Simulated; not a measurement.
# Mo5Si3: a changed input and its effect

System: Mo5Si3 (I4/mcm, 16 atoms in the cell).
Method of the first run: DFT r2SCAN, scalar-relativistic, plane waves, PAW, no spin polarisation.

The structure derives from an entry of the Crystallography Open Database. Text and figures count atoms from 1; the logs count them from 0 in places.

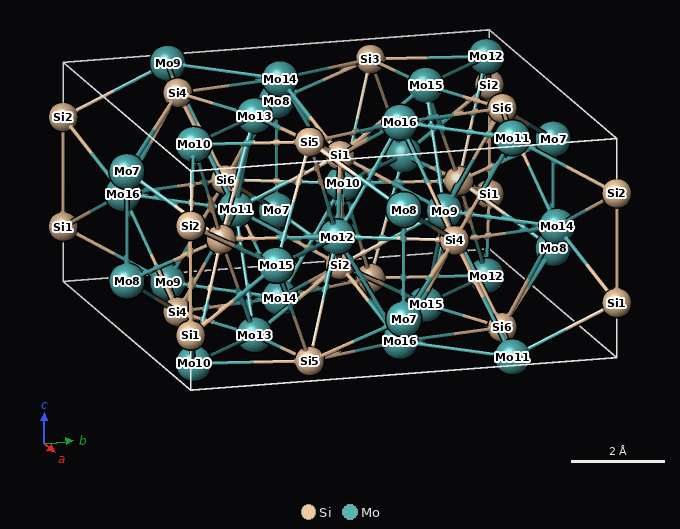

The input geometry (ball-and-stick view of the cell 2 times as large as that of the calculation, set on its symmetry axes, seen slightly off an axis; atoms are numbered from 1 in the order of the input). An atom can appear more than once, as a periodic image.

The input, the first run:
```yaml
crystal:
  lattice:
    - [-4.81, 4.81, 2.45]
    - [4.81, -4.81, 2.45]
    - [4.81, 4.81, -2.45]
  atoms:
    - { symbol: Si, position: [0.25, 0.25, 0.0] }
    - { symbol: Si, position: [0.75, 0.75, 0.0] }
    - { symbol: Si, position: [0.67, 0.17, 0.84] }
    - { symbol: Si, position: [0.17, 0.33, 0.5] }
    - { symbol: Si, position: [0.33, 0.83, 0.16] }
    - { symbol: Si, position: [0.83, 0.67, 0.5] }
    - { symbol: Mo, position: [0.75, 0.25, 0.5] }
    - { symbol: Mo, position: [0.25, 0.75, 0.5] }
    - { symbol: Mo, position: [0.223, 0.074, 0.297] }
    - { symbol: Mo, position: [0.074, 0.777, 0.851] }
    - { symbol: Mo, position: [0.777, 0.926, 0.703] }
    - { symbol: Mo, position: [0.926, 0.223, 0.149] }
    - { symbol: Mo, position: [0.277, 0.574, 0.851] }
    - { symbol: Mo, position: [0.426, 0.277, 0.703] }
    - { symbol: Mo, position: [0.723, 0.426, 0.149] }
    - { symbol: Mo, position: [0.574, 0.723, 0.297] }
basis:
  ecutwfc: 500
kpoints:
  mp_grid: { grid: [8, 8, 8] }
hamiltonian:
  xc: r2scan
scf:
  occupations: { method: gaussian, width: 0.1 }
output:
  forces: true
  stress: true
  eigenvalues: true
  populations: true
  write_density: true
  write_potential: true
  elf: true
  volumetric_format: npy
```

Command:
```bash
dft run input.yaml --threads 4 --pin off --max-ram 10240MiB --backend cpu --events-out ev --progress --plain --runs-dir out
```

Hardware: 4 threads of Intel Xeon @ 2.70GHz, 189 GiB of memory available, shared host.

Output, shortened to warnings, some set-up lines, iterations and results (the first run):
```
Basis set: ecut = 500 eV, 5745 PW (Γ), exchange–correlation on 216×216×216 points (64 copies of the dense FFT grid, shifted against one another)
Symmetry: 16 space group operations
k-points: 59 of 512
Initial density: superposition of atomic densities (neutral atoms: chi_scale 0, normalization atom), corrected by the library's trained network
[...]
SCF iter   1: F=—  HF=-53516.638881 eV  |F-HF|=—  |Δ(HF+E_count)|=         —  Δρ=1.01e-2  dr2=1.54e-1  dr2_τ=2.31e-1  ethr=1.77e-3  ⟨swp⟩=5.8  Hψ=21383  notcnv=0
SCF iter   2: F=—  HF=-53516.725901 eV  |F-HF|=—  |Δ(HF+E_count)|=   8.70e-2  Δρ=5.88e-3  dr2=4.71e-2  dr2_τ=2.53e-3  ethr=9.38e-5  ⟨swp⟩=2.2  Hψ=9597  notcnv=0  defer=7
SCF iter   3: F=—  HF=-53516.725423 eV  |F-HF|=—  |Δ(HF+E_count)|=   4.78e-4  Δρ=2.01e-3  dr2=1.87e-2  dr2_τ=2.58e-3  ethr=2.87e-5  ⟨swp⟩=2.3  Hψ=10063  notcnv=0  defer=7
SCF iter   4: F=—  HF=-53516.724322 eV  |F-HF|=—  |Δ(HF+E_count)|=   1.10e-3  Δρ=5.64e-4  dr2=8.76e-4  dr2_τ=1.17e-4  ethr=1.14e-5  ⟨swp⟩=2.0  Hψ=7088  notcnv=0  defer=7
SCF iter   5: F=—  HF=-53516.724295 eV  |F-HF|=—  |Δ(HF+E_count)|=   2.67e-5  Δρ=1.57e-4  dr2=4.65e-5  dr2_τ=1.31e-6  ethr=5.34e-7  ⟨swp⟩=2.0  Hψ=7833  notcnv=0  defer=7
SCF iter   6: F=—  HF=-53516.723938 eV  |F-HF|=—  |Δ(HF+E_count)|=   3.57e-4  Δρ=2.23e-5  dr2=1.43e-6  dr2_τ=8.49e-8  ethr=2.84e-8  ⟨swp⟩=2.0  Hψ=8012  notcnv=0  defer=163
SCF iter   7: F=-53516.723939 eV  HF=-53516.723939 eV  |F-HF|=4.80e-10  |Δ(HF+E_count)|=   2.50e-7  Δρ=4.12e-6  dr2=4.67e-8  dr2_τ=1.72e-9  ethr=6.10e-11  ⟨swp⟩=11.7  …
SCF 1 converged in 7 iterations: F = -53516.723939 eV  dr2 = 4.67e-8
SCF converged after 7 iterations
Free energy (F): -53516.723939 eV
Harris-Foulkes:  -53516.723939 eV  (|F-HF|=4.80e-10)
Internal energy: -53516.682821 eV  (E = F + TS)
E sigma→0 (E₀):  -53516.703380 eV
Entropy (-TS):   -0.041118 eV (-2.570 meV/atom)
Fermi energy:    18.752259 eV
--- Per-component energies (eV) ---
  E_band       = -722.068540
  E_kinetic    = 4682.710303
  E_local      = -9542.920529  (includes V_loc(G=0)·N_el)
  E_nonlocal   = 1571.245223
  E_hartree    = 3366.922134
  E_xc         = -2111.066042
  E_vxc        = -2887.870604  (∫ρ·V_xc dr)
  E_paw        = -35291.268193  (= ΣΔE_a)
  E_vpaw       = -1462.628677  (= ΣTr[D̂ρ^β])
  E_aug_tail   = 0.000044  (compensation charges beyond the density's cutoff)
  E_vtau       = 183.554056  (kinetic-family band-sum trace: ∫τ·v_τ [+ j·A + Jᵃ·Aᵃ] dr)
  E_ewald      = -16189.635127
  E_core_change = -2.670635  (= ΣΔE_core)
  E_smearing   = -0.041118  (= −TS)
  E_closure    = -0.000000  (closes the sum)
  Σ components = -53516.723939   (vs F -53516.723939, Δ=0.00e0)
--- Forces (eV/Å), atoms counted from 1 ---
  atom   1  Si    -0.00000000    -0.00000000     0.00000000
  atom   2  Si     0.00000000     0.00000000     0.00000000
  atom   3  Si    -0.22887059    -0.22887059     0.00000000
  atom   4  Si     0.22887059    -0.22887059     0.00000000
  atom   5  Si     0.22887059     0.22887059     0.00000000
  atom   6  Si    -0.22887059     0.22887059     0.00000000
  atom   7  Mo     0.00000000    -0.00000000     0.00000000
  atom   8  Mo     0.00000000     0.00000000     0.00000000
  atom   9  Mo     0.24998635     0.21432243    -0.00000000
  atom  10  Mo    -0.21432243     0.24998635    -0.00000000
  atom  11  Mo    -0.24998635    -0.21432243     0.00000000
  atom  12  Mo     0.21432243    -0.24998635    -0.00000000
  atom  13  Mo     0.24998635    -0.21432243     0.00000000
  atom  14  Mo    -0.21432243    -0.24998635     0.00000000
  atom  15  Mo    -0.24998635     0.21432243    -0.00000000
  atom  16  Mo     0.21432243     0.24998635    -0.00000000
  max |Σ_I F_I| component: 5.55e-17 eV/Å
--- Stress (GPa, compression-positive) ---
        1.060014      -0.000000       0.000000
       -0.000000       1.060014       0.000000
        0.000000       0.000000       0.371310
  P = ⅓ Tr σ = 0.8304 GPa (8.304 kbar)
--- Löwdin populations: 16 sites ---
  site symbol       q [e]
     0     Si      3.9610
     1     Si      3.9610
     2     Si      4.0127
     3     Si      4.0127
     4     Si      4.0127
     5     Si      4.0127
     6     Mo     13.8583
     7     Mo     13.8583
     8     Mo     13.8831
     9     Mo     13.8831
    10     Mo     13.8831
    11     Mo     13.8831
    12     Mo     13.8831
    13     Mo     13.8831
    14     Mo     13.8831
[...]
```

For the second run the input was changed thus:
```diff
-  mp_grid: { grid: [8, 8, 8] }
+  mp_grid: { grid: [4, 4, 4] }
-  populations: true
-  write_density: true
-  write_potential: true
-  elf: true
-  volumetric_format: npy
```

Predict how the results change.

The free energy of the second run is 0.8 meV per atom higher, which measures how much it depends on this numerical setting. The largest force goes from 0.329 to 0.384 eV/Å. The number of SCF iterations is the same. The irreducible k-points go from 59 to 13. On the same kind of shared host the second run took about 0.18 times as long.

Output, shortened to warnings, some set-up lines, iterations and results (the second run):
```
Basis set: ecut = 500 eV, 5745 PW (Γ), exchange–correlation on 216×216×216 points (64 copies of the dense FFT grid, shifted against one another)
Symmetry: 16 space group operations
k-points: 13 of 64
Initial density: superposition of atomic densities (neutral atoms: chi_scale 0, normalization atom), corrected by the library's trained network
[...]
SCF iter   1: F=—  HF=-53516.627413 eV  |F-HF|=—  |Δ(HF+E_count)|=         —  Δρ=1.06e-2  dr2=1.80e-1  dr2_τ=2.35e-1  ethr=1.77e-3  ⟨swp⟩=5.9  Hψ=4695  notcnv=0
SCF iter   2: F=—  HF=-53516.712332 eV  |F-HF|=—  |Δ(HF+E_count)|=   8.49e-2  Δρ=6.07e-3  dr2=5.02e-2  dr2_τ=3.58e-3  ethr=1.10e-4  ⟨swp⟩=2.3  Hψ=2155  notcnv=0  defer=5
SCF iter   3: F=—  HF=-53516.711878 eV  |F-HF|=—  |Δ(HF+E_count)|=   4.54e-4  Δρ=2.34e-3  dr2=1.87e-2  dr2_τ=2.49e-3  ethr=3.06e-5  ⟨swp⟩=2.7  Hψ=2190  notcnv=0  defer=5
SCF iter   4: F=—  HF=-53516.711131 eV  |F-HF|=—  |Δ(HF+E_count)|=   7.47e-4  Δρ=5.52e-4  dr2=6.77e-4  dr2_τ=9.21e-5  ethr=1.14e-5  ⟨swp⟩=2.0  Hψ=1569  notcnv=0  defer=5
SCF iter   5: F=—  HF=-53516.711155 eV  |F-HF|=—  |Δ(HF+E_count)|=   2.43e-5  Δρ=1.36e-4  dr2=3.32e-5  dr2_τ=1.11e-6  ethr=4.13e-7  ⟨swp⟩=2.0  Hψ=1733  notcnv=0  defer=5
SCF iter   6: F=—  HF=-53516.710787 eV  |F-HF|=—  |Δ(HF+E_count)|=   3.68e-4  Δρ=1.88e-5  dr2=1.30e-6  dr2_τ=7.44e-8  ethr=2.02e-8  ⟨swp⟩=2.0  Hψ=1773  notcnv=0  defer=36
SCF iter   7: F=-53516.710787 eV  HF=-53516.710787 eV  |F-HF|=1.25e-8  |Δ(HF+E_count)|=   1.24e-7  Δρ=3.38e-6  dr2=4.02e-8  dr2_τ=1.76e-9  ethr=6.10e-11  ⟨swp⟩=8.5  Hψ=5551  …
SCF 1 converged in 7 iterations: F = -53516.710787 eV  dr2 = 4.02e-8
SCF converged after 7 iterations
Free energy (F): -53516.710787 eV
Harris-Foulkes:  -53516.710787 eV  (|F-HF|=1.25e-8)
Internal energy: -53516.663053 eV  (E = F + TS)
E sigma→0 (E₀):  -53516.686920 eV
Entropy (-TS):   -0.047734 eV (-2.983 meV/atom)
Fermi energy:    18.774331 eV
--- Per-component energies (eV) ---
  E_band       = -721.934832
  E_kinetic    = 4682.783436
  E_local      = -9543.016584  (includes V_loc(G=0)·N_el)
  E_nonlocal   = 1571.211850
  E_hartree    = 3367.028989
  E_xc         = -2111.094640
  E_vxc        = -2887.886050  (∫ρ·V_xc dr)
  E_paw        = -35291.270388  (= ΣΔE_a)
  E_vpaw       = -1462.625075  (= ΣTr[D̂ρ^β])
  E_aug_tail   = 0.000044  (compensation charges beyond the density's cutoff)
  E_vtau       = 183.540591  (kinetic-family band-sum trace: ∫τ·v_τ [+ j·A + Jᵃ·Aᵃ] dr)
  E_ewald      = -16189.635127
  E_core_change = -2.670635  (= ΣΔE_core)
  E_smearing   = -0.047734  (= −TS)
  E_closure    = 0.000000  (closes the sum)
  Σ components = -53516.710787   (vs F -53516.710787, Δ=0.00e0)
--- Forces (eV/Å), atoms counted from 1 ---
  atom   1  Si     0.00000000     0.00000000     0.00000000
  atom   2  Si     0.00000000     0.00000000     0.00000000
  atom   3  Si    -0.21221099    -0.21221099    -0.00000000
  atom   4  Si     0.21221099    -0.21221099    -0.00000000
  atom   5  Si     0.21221099     0.21221099     0.00000000
  atom   6  Si    -0.21221099     0.21221099    -0.00000000
  atom   7  Mo    -0.00000000     0.00000000     0.00000000
  atom   8  Mo     0.00000000     0.00000000     0.00000000
  atom   9  Mo     0.33158812     0.19417255     0.00000000
  atom  10  Mo    -0.19417255     0.33158812    -0.00000000
  atom  11  Mo    -0.33158812    -0.19417255     0.00000000
  atom  12  Mo     0.19417255    -0.33158812    -0.00000000
  atom  13  Mo     0.33158812    -0.19417255    -0.00000000
  atom  14  Mo    -0.19417255    -0.33158812    -0.00000000
  atom  15  Mo    -0.33158812     0.19417255     0.00000000
  atom  16  Mo     0.19417255     0.33158812     0.00000000
  max |Σ_I F_I| component: 2.22e-16 eV/Å
--- Stress (GPa, compression-positive) ---
        1.357215       0.000000       0.000000
        0.000000       1.357215       0.000000
        0.000000      -0.000000       0.076695
  P = ⅓ Tr σ = 0.9304 GPa (9.304 kbar)
```

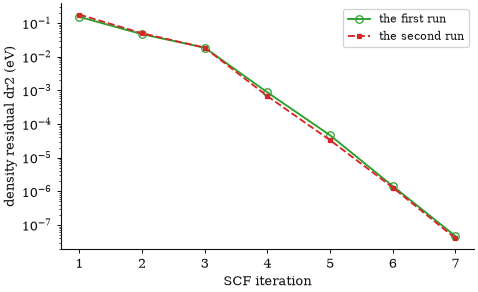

Convergence of the two runs: density residual dr2 against the SCF iteration. The first run takes 7 iterations in all, and the second run takes 7.

The two runs side by side:

| quantity | the first run | the second run |
| --- | --- | --- |
| outcome | converged | converged |
| free energy per atom (eV) | −3344.7952 | −3344.7944 |
| energy per atom, smearing taken to zero (eV) | −3344.7940 | −3344.7929 |
| gap on the mesh (eV) | 0.00 | 0.00 |
| pressure (GPa) | 0.83 | 0.93 |
| largest force (eV/Å) | 0.329 | 0.384 |
| SCF iterations | 7 | 7 |
| irreducible k-points | 59 | 13 |
| plane waves at Γ | 5745 | 5745 |
| wall time (shared host) | 49 s | 8.8 s |
